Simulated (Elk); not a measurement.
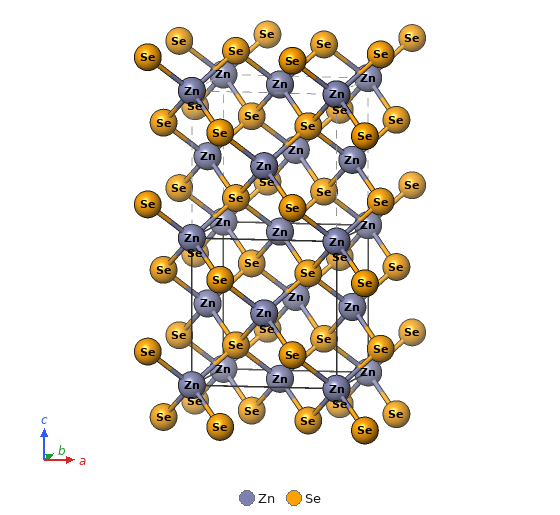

ZnSe (space group F-43m, No. 216): a calculation's input that goes back to an entry of the Crystallography Open Database (an earlier step may have relaxed or displaced it).

Bonds are taken as Se–Zn below 2.8 Å. Atoms with one bond or none are removed and atoms with two bonds are replaced by edges, until no such atom is left.

Question: What kind of net remains, and which atoms are its nodes?

Answer: A uninodal 4-connected, three-periodic net: Zn and Se are 4-connected nodes.

Question: Does the net have a name?

Answer: It is the dia net, known from diamond, zinc blende and cristobalite.

Question: Is the net interpenetrated?

Answer: It is a single net, without interpenetration.

Question: Give the first five terms of the coordination sequence (nodes one, two, three … edges away).

Answer: Zn and Se: 4, 12, 24, 42, 64.

The simplified net, drawn on the atoms' positions. Nodes are coloured by element. Edges to nodes outside the piece are drawn as stubs.

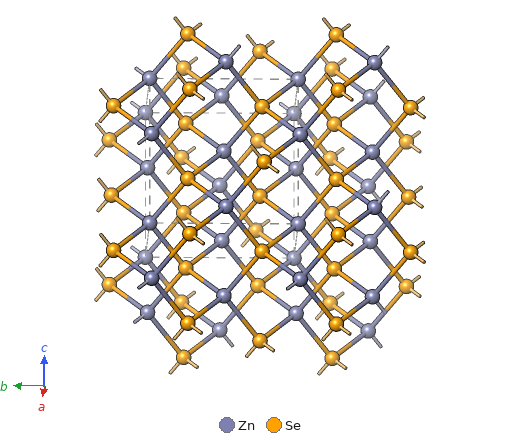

Time and hardware: the calculation behind this (2 atoms in its input) took 48 s on one thread (processor not recorded).
